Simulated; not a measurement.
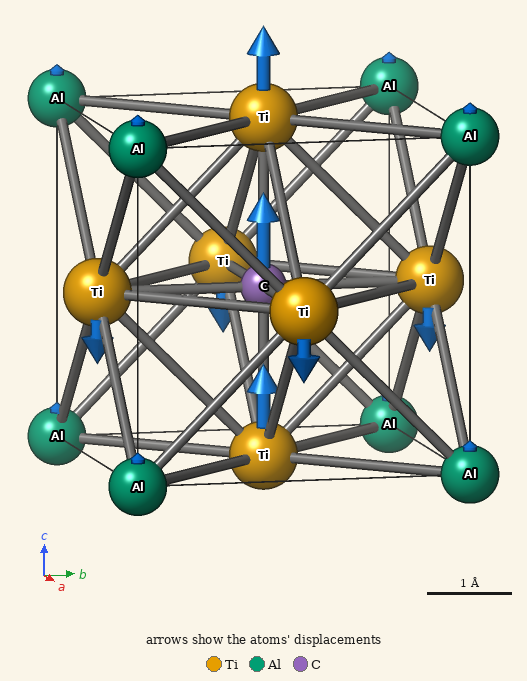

The lowest optical mode of solid Ti₃AlC, space group Pm-3m (No. 221), at the zone centre. The blue arrows give the relative displacements of the atoms. The picture is a ball-and-stick view of the cell of the calculation, seen slightly off an axis.

These are results of DFT LDA, scalar-relativistic, plane waves, PAW, not measurements.

Input file:
```yaml
crystal:
  lattice:
    - [4.108725139, 0.0, 0.0]
    - [0.0, 4.108725139, 0.0]
    - [0.0, 0.0, 4.108725139]
  atoms:
    - { symbol: Ti, position: [0.5, 0.5, 0.0] }
    - { symbol: Ti, position: [0.5, 0.0, 0.5] }
    - { symbol: Ti, position: [0.0, 0.5, 0.5] }
    - { symbol: Al, position: [0.0, 0.0, 0.0] }
    - { symbol: C, position: [0.5, 0.5, 0.5] }
basis:
  ecutwfc: 420
kpoints:
  mp_grid: { grid: [8, 8, 8] }
hamiltonian:
  xc: lda
scf:
  occupations: { method: fermi_dirac, width: 0.15 }
output:
  eigenvalues: true
phonons:
  method: dfpt
  eigenvectors: true
```

Run as
```bash
dft run input.yaml --threads 2 --pin off --max-ram 7168MiB --backend cpu --events-out ev --progress --plain --runs-dir out
```

The frequencies depend somewhat on the k-mesh and the smearing.

### Is this crystal at a minimum with respect to the drawn distortion?

Yes: this softest mode has a real frequency, and so have all others here. That speaks for this wave vector alone: the rest of the zone isn't judged here. This is the T₁u mode (triply degenerate; one member of the set is drawn) at 28.6 meV, the lowest optical level, infrared-active by symmetry. All motion is along c; the kinetic energy is shared as Ti 84 %, C 15 %, Al 1 %. In this calculation the crystal has no gap, so free carriers would screen its infrared response.

Cost: the LDA phonon run behind this took 2.2 min (wall time) on 2 threads of Intel Xeon at 2.5 GHz (Skylake/Cascade Lake), with a peak memory of 1.2 GiB. The host was shared, and the program was a development build.
